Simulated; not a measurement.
Ni$_{2}$Si: band-structure calculation

Ni$_{2}$Si (6 atoms in the cell), computed with DFT PBEsol, scalar-relativistic, plane waves, PAW, no spin polarisation.

The structure derives from an entry of the Crystallography Open Database. Figures and captions count atoms from 1; the log counts them from 0 in places.

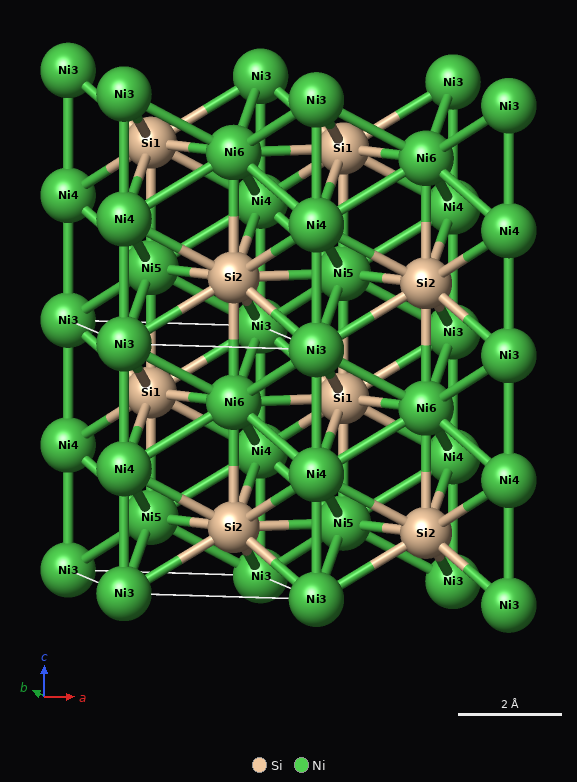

Figure 1. The input geometry (ball-and-stick view of the cell of the calculation, repeated 2 × 1 × 2, seen slightly off an axis; atoms are numbered from 1 in the order of the input). An atom can appear more than once, as a periodic image. Near neighbours in the periodic cell (some may lie outside the picture): Si has 11 Ni at 2.23 to 2.55 Å; Ni has 8 Ni at 2.46 to 2.55 Å and 6 Si at 2.55 Å; Ni has 6 Ni at 2.55 Å and 5 Si at 2.23 to 2.46 Å.

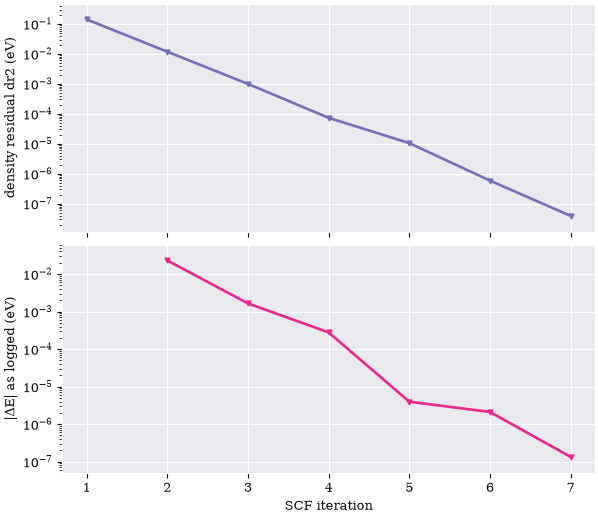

Figure 2. Convergence of the self-consistent field: density residual dr2 and size of the energy change against the SCF iteration. The residual falls at every step.

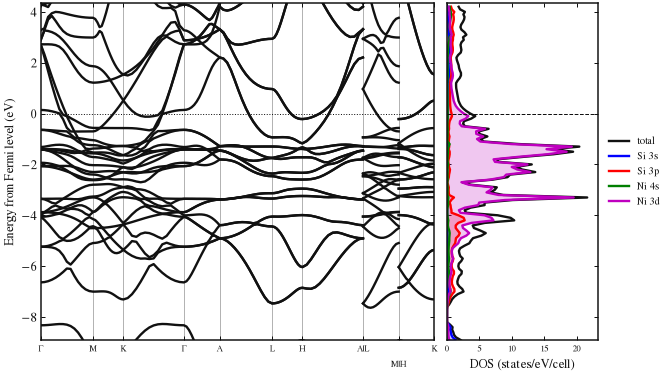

Figure 3. Band structure along Γ–M–K–Γ–A–L–H–A|L–M|H–K and density of states (projected on Löwdin-orthogonalised atomic shells), with energies from the Fermi level. Bands cross the Fermi level: a metal at this level of theory.

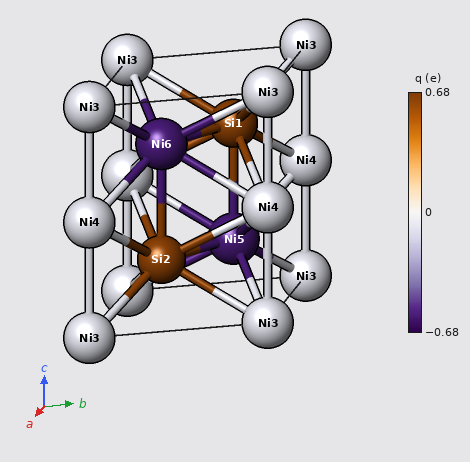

Figure 4. Bader charges, as the colour of each atom (ball-and-stick view of the cell of the calculation, seen slightly off an axis; atoms are numbered from 1 in the order of the input). By element: Si +0.65 and Ni −0.58 to −0.07 e.

The input and output of the run follow.

## Input
```yaml
crystal:
  lattice:
    - [3.868463644, 0.0, 0.0]
    - [-1.934231822, 3.3501877893, 0.0]
    - [0.0, 0.0, 4.9169851995]
  atoms:
    - { symbol: Si, position: [0.3333333333, 0.6666666667, 0.75] }
    - { symbol: Si, position: [0.6666666667, 0.3333333333, 0.25] }
    - { symbol: Ni, position: [0.0, 0.0, 0.0] }
    - { symbol: Ni, position: [0.0, 0.0, 0.5] }
    - { symbol: Ni, position: [0.3333333333, 0.6666666667, 0.25] }
    - { symbol: Ni, position: [0.6666666667, 0.3333333333, 0.75] }
basis:
  ecutwfc: 420
kpoints:
  mp_grid: { grid: [12, 12, 8] }
  band_path:
    path:
      - [[0.0, 0.0, 0.0], [0.5, 0.0, 0.0], [0.33333333, 0.33333333, 0.0], [0.0, 0.0, 0.0], [0.0, 0.0, 0.5], [0.5, 0.0, 0.5], [0.33333333, 0.33333333, 0.5], [0.0, 0.0, 0.5]]
      - [[0.5, 0.0, 0.5], [0.5, 0.0, 0.0]]
      - [[0.33333333, 0.33333333, 0.5], [0.33333333, 0.33333333, 0.0]]
    npoints: 14
hamiltonian:
  xc: pbesol
scf:
  occupations: { method: gaussian, width: 0.1 }
  n_extra_bands: 15
output:
  forces: true
  stress: true
  eigenvalues: true
  populations: true
  dos: { projected: true, de: 0.02, nscf_kmesh: { grid: [18, 18, 12] } }
  bader: true
```

Run as:
```bash
dft run input.yaml --threads 2 --pin off --max-ram 5120MiB --backend cpu --events-out ev --progress --plain --runs-dir out
```

## Log
```
scf.n_extra_bands = 15 over 40 filled bands (N_el = 80.0): the run solves 55 bands
Engine: dft, x86_64-unknown-linux-gnu
Pseudopotentials: kind: paw
Pseudopotential: Si, paw, valence charge 4, recommended cutoff 420 eV (normal), Si.paw
Pseudopotential: Ni, paw, valence charge 18, recommended cutoff 420 eV (normal), Ni.paw
Functional definition: PBEsol
  exchange = pbesol_x
  correlation = pbesol_c
Crystal: 6 atoms, lattice volume = 63.725 Å³
Basis set: ecut = 420 eV, 1253 PW (Γ), exchange–correlation on 54×54×72 points (8 copies of the dense FFT grid, shifted against one another)
Bands: 55, of which v1, the nominal top of the filled ones, is band 40 counted from 1 (39 counted from 0)
Symmetry: 24 space group operations
Space group: P63/mmc (ITA 194), of the structure as read, at distance tolerance 4.0e-5 Å
k-points: 95 of 1152
Non-local potential: Si, projectors of the file, l = 0: 2, l = 1: 2, l = 2: 2
Non-local potential: Ni, projectors of the file, l = 0: 3, l = 1: 2, l = 2: 3, l = 3: 1
PAW form: soft (Blöchl's): semilocal exchange-correlation on the pseudo side does not see the compensation charge
PAW frozen core: Si, regenerated for the run's functional, and the local potential with it (the file was generated under x = pbe(κ = 0.804, μ = 0.2195149727645171), c = pbe(β = 0.06672455060314922))
PAW frozen core: Ni, regenerated for the run's functional, and the local potential with it (the file was generated under x = pbe(κ = 0.804, μ = 0.2195149727645171), c = pbe(β = 0.06672455060314922))
PAW one-centre angular grid: Si, 110 points (default); XC on 64 Gauss nodes
PAW one-centre angular grid: Ni, 590 points (default); XC on 64 Gauss nodes
Initial density: superposition of atomic densities (neutral atoms: chi_scale 0, normalization atom), corrected by the library's trained network
Initial wavefunctions: pseudopotential atomic-orbital guess
Functional: x = pbesol(κ = 0.804, μ = 0.12345679012345678), c = pbesol(β = 0.046)
SCF iter   1: F=—  HF=-24466.380612 eV  |F-HF|=—  |Δ(HF+E_count)|=         —  Δρ=2.05e-2  dr2=1.41e-1  ethr=1.77e-3  ⟨swp⟩=5.2  Hψ=19811  notcnv=0  defer=296
preconditioner: auto → Kerker (q_TF=auto, 2.834 Å⁻¹)  [metal: Δε(μ)=0.019 eV  Ē_g=10.544 eV  σ=0.100 eV  W_gap=0.11  n_scr=22 (ndim 8)  ℏωp=32.2 eV  f_vac=0.000  D(μ)=3.60/eV (n_scr^D=34)]
SCF iter   2: F=—  HF=-24466.357555 eV  |F-HF|=—  |Δ(HF+E_count)|=   2.31e-2  Δρ=5.69e-3  dr2=1.18e-2  ethr=1.76e-4  ⟨swp⟩=2.8  Hψ=9983  notcnv=0  defer=744
SCF iter   3: F=—  HF=-24466.355909 eV  |F-HF|=—  |Δ(HF+E_count)|=   1.65e-3  Δρ=1.46e-3  dr2=9.92e-4  ethr=1.47e-5  ⟨swp⟩=1.4  Hψ=5087  notcnv=0  defer=744
SCF iter   4: F=—  HF=-24466.355630 eV  |F-HF|=—  |Δ(HF+E_count)|=   2.79e-4  Δρ=3.45e-4  dr2=7.34e-5  ethr=1.24e-6  ⟨swp⟩=2.1  Hψ=6634  notcnv=0  defer=744
SCF iter   5: F=—  HF=-24466.355634 eV  |F-HF|=—  |Δ(HF+E_count)|=   3.96e-6  Δρ=1.24e-4  dr2=1.05e-5  ethr=9.17e-8  ⟨swp⟩=2.1  Hψ=6540  notcnv=0  defer=744
SCF iter   6: F=—  HF=-24466.355632 eV  |F-HF|=—  |Δ(HF+E_count)|=   2.11e-6  Δρ=4.15e-5  dr2=5.89e-7  ethr=1.31e-8  ⟨swp⟩=2.1  Hψ=6787  notcnv=0  defer=744
SCF iter   7: F=-24466.355631 eV  HF=-24466.355632 eV  |F-HF|=3.28e-8  |Δ(HF+E_count)|=   1.34e-7  Δρ=1.08e-5  dr2=3.93e-8  ethr=1.25e-10  ⟨swp⟩=10.3  Hψ=26331  notcnv=0
SCF 1 converged in 7 iterations: F = -24466.355631 eV  dr2 = 3.93e-8
  greatest PAW one-centre occupation: 1.001 electrons in one spin orbital (limit 2), on the Ni atom at site 5 (counted from 0), in its partial waves of l = 1
NSCF: frozen V_eff on 129 k-points
NSCF: frozen V_eff on 259 k-points
SCF converged after 7 iterations
Free energy (F): -24466.355631 eV
Harris-Foulkes:  -24466.355632 eV  (|F-HF|=3.28e-8)
Internal energy: -24466.338175 eV  (E = F + TS)
E sigma→0 (E₀):  -24466.346903 eV
Entropy (-TS):   -0.017457 eV (-2.909 meV/atom)
Fermi energy:    17.653492 eV
--- Per-component energies (eV) ---
  E_band       = -1106.771726
  E_kinetic    = 1233.106574
  E_local      = -15776.814217  (includes V_loc(G=0)·N_el)
  E_nonlocal   = 2601.552029
  E_hartree    = 6745.020784
  E_xc         = -455.348990
  E_vxc        = -541.749415  (∫ρ·V_xc dr)
  E_paw        = -7385.042263  (= ΣΔE_a)
  E_vpaw       = -2112.923005  (= ΣTr[D̂ρ^β])
  E_aug_tail   = 0.001932  (compensation charges beyond the density's cutoff)
  E_ewald      = -11429.666299
  E_core_change = 0.852277  (= ΣΔE_core)
  E_smearing   = -0.017457  (= −TS)
  E_closure    = 0.000000  (closes the sum)
  Σ components = -24466.355631   (vs F -24466.355631, Δ=0.00e0)
--- Forces (eV/Å), atoms counted from 1 ---
  atom   1  Si    -0.00000000     0.00000000     0.00000000
  atom   2  Si    -0.00000000    -0.00000000    -0.00000000
  atom   3  Ni    -0.00000000    -0.00000000     0.00000000
  atom   4  Ni     0.00000000    -0.00000000     0.00000000
  atom   5  Ni    -0.00000000     0.00000000     0.00000000
  atom   6  Ni    -0.00000000    -0.00000000    -0.00000000
  max |Σ_I F_I| component: 1.30e-16 eV/Å
--- Stress (GPa, compression-positive) ---
       -0.007422      -0.000000       0.000000
        0.000000      -0.007422      -0.000000
        0.000000      -0.000000      -0.024156
  P = ⅓ Tr σ = -0.0130 GPa (-0.130 kbar)
--- Band table (eV; the first three rows and the last of 95) ---
  k-point 0: bands = ["-85.6223", "-85.6212", "-85.3787", "-85.3657", "-46.2392", "-46.2392", "-46.2349", "-46.2349", "-46.1009", "-46.0972", "-46.0249", "-45.9167", "-45.9167", "-45.9099", "-45.9099", "-45.8862", "4.8040", "9.3277", "11.0147", "12.4170", "12.4170", "13.5934", "13.5934", "13.6510", "13.7751", "13.7751", "14.3014", "14.3014", "15.5874", "15.5874", "15.7197", "16.2414", "16.2414", "16.2568", "16.2568", "16.3364", "17.0136", "17.0136", "17.7960", "20.3738", "20.3794", "20.3794", "20.5341", "20.5341", "20.9300", "21.9423", "21.9423", "23.2785", "25.9834", "25.9834", "26.9823", "26.9823", "27.3727", "27.3727", "27.6763"]
  k-point 1: bands = ["-85.6222", "-85.6213", "-85.3782", "-85.3662", "-46.2390", "-46.2390", "-46.2350", "-46.2350", "-46.1009", "-46.0974", "-46.0195", "-45.9164", "-45.9164", "-45.9101", "-45.9101", "-45.8914", "4.9001", "8.8349", "11.4401", "12.4370", "12.4370", "13.4117", "13.4117", "13.6704", "13.9331", "13.9331", "14.2998", "14.2998", "15.6476", "15.6476", "15.6874", "16.2421", "16.2421", "16.2510", "16.2510", "16.3809", "16.9644", "16.9644", "17.9425", "20.3736", "20.4822", "20.4822", "20.5585", "20.5585", "20.7546", "21.8281", "21.8281", "23.4648", "25.0616", "25.0616", "27.2645", "27.6582", "27.6582", "28.0130", "28.0130"]
  k-point 2: bands = ["-85.6221", "-85.6214", "-85.3768", "-85.3676", "-46.2386", "-46.2386", "-46.2355", "-46.2355", "-46.1007", "-46.0980", "-46.0043", "-45.9157", "-45.9157", "-45.9109", "-45.9109", "-45.9064", "5.1862", "7.9549", "12.1355", "12.4978", "12.4978", "13.1662", "13.1662", "13.6850", "14.1079", "14.1079", "14.2977", "14.2977", "15.6304", "15.8125", "15.8125", "16.2376", "16.2376", "16.2448", "16.2448", "16.3462", "16.8236", "16.8236", "18.5110", "20.4144", "20.4145", "20.6345", "20.6345", "20.7870", "20.7870", "21.5581", "21.5581", "23.7554", "23.9046", "23.9046", "26.4882", "26.5550", "28.4304", "28.4304", "29.4538"]
  k-point 94: bands = ["-85.6214", "-85.6214", "-85.3725", "-85.3725", "-46.2400", "-46.2400", "-46.2378", "-46.2378", "-46.1028", "-46.1028", "-45.9532", "-45.9532", "-45.9170", "-45.9170", "-45.9062", "-45.9062", "8.7319", "8.7319", "10.8023", "10.8023", "11.6152", "11.6152", "13.6613", "13.6613", "14.4115", "14.4115", "14.7017", "14.7017", "15.0591", "15.0591", "15.3238", "15.3238", "15.9347", "15.9347", "16.2635", "16.2635", "16.3254", "16.3254", "16.4829", "16.4829", "17.4371", "17.4371", "23.1861", "23.1861", "23.8679", "23.8679", "25.5963", "25.5963", "26.3155", "26.3155", "26.5600", "26.5600", "26.8166", "26.8166", "34.4094"]
--- Löwdin populations: 6 sites ---
  site symbol       q [e]
     0     Si      4.4175
     1     Si      4.4175
     2     Ni     17.5506
     3     Ni     17.5506
     4     Ni     17.5874
     5     Ni     17.5874
  spilling = 0.011113 (of n_electrons = 80.000000)
--- Bader charges: 6 sites ---
  site symbol  charge [e]  shift [e]
     0     Si      0.6479     0.0024
     1     Si      0.6479     0.0024
     2     Ni     -0.0701     0.0017
     3     Ni     -0.0701     0.0017
     4     Ni     -0.5778     0.0007
     5     Ni     -0.5778     0.0007
  estimated error of the sums over rays = 9.9e-4 e
```

## File bader_charges.tsv
```
# site	symbol	x_ang	y_ang	z_ang	partial_charge_e	electrons	volume_ang3	relative_density_drop	shared_charge_e	partial_wave_shift_e
# quadrature_error_electrons = 9.9e-4
0	Si	0.0000	2.2335	3.6877	0.64787	13.35213	10.15	-	0.64787	0.00242
1	Si	1.9342	1.1167	1.2292	0.64786	13.35214	10.15	-	0.64786	0.00242
2	Ni	0.0000	0.0000	0.0000	-0.07008	28.07008	10.38	-	-0.07008	0.00172
3	Ni	0.0000	0.0000	2.4585	-0.07008	28.07008	10.38	-	-0.07008	0.00172
4	Ni	0.0000	2.2335	1.2292	-0.57778	28.57778	11.33	-	-0.57778	0.00070
5	Ni	1.9342	1.1167	3.6877	-0.57779	28.57779	11.33	-	-0.57779	0.00070
```

## File populations.tsv
```
# site	symbol	l	j	q
# orbitals = lowdin
# n_electrons = 80.000000
# spilling = 0.011113
0	Si	0_3S	-	1.349497
0	Si	1_3P	-	3.068050
1	Si	0_3S	-	1.349497
1	Si	1_3P	-	3.068050
2	Ni	0_3S	-	1.992414
2	Ni	0_4S	-	0.622472
2	Ni	1_3P	-	5.997136
2	Ni	2_3D	-	8.938545
3	Ni	0_3S	-	1.992414
3	Ni	0_4S	-	0.622472
3	Ni	1_3P	-	5.997136
3	Ni	2_3D	-	8.938545
4	Ni	0_3S	-	1.987203
4	Ni	0_4S	-	0.624659
4	Ni	1_3P	-	5.993109
4	Ni	2_3D	-	8.982411
5	Ni	0_3S	-	1.987203
5	Ni	0_4S	-	0.624659
5	Ni	1_3P	-	5.993109
5	Ni	2_3D	-	8.982411
```

## Results in brief

```json
{"quantity": "outcome", "value": "converged"}
{"quantity": "space group (tolerance 0.01 Å)", "value": "P6₃/mmc (194)"}
{"quantity": "electrons treated", "value": "80"}
{"quantity": "free energy", "value": "−24466.3556 eV"}
{"quantity": "Fermi energy", "value": "17.653 eV"}
{"quantity": "gap on the k-point mesh", "value": "none (metallic)"}
{"quantity": "pressure", "value": "−0.01 GPa"}
{"quantity": "largest force (length of the vector)", "value": "under 0.001 eV/Å"}
{"quantity": "hardware", "value": "2 threads of AMD EPYC (Zen 5), 128 GiB of memory available, shared host"}
{"quantity": "wall time", "value": "29 s (CPU time 57 s)"}
{"quantity": "peak memory", "value": "0.81 GiB"}
```

## Notes

The run has no spin polarisation, so a magnetic state may lie lower.
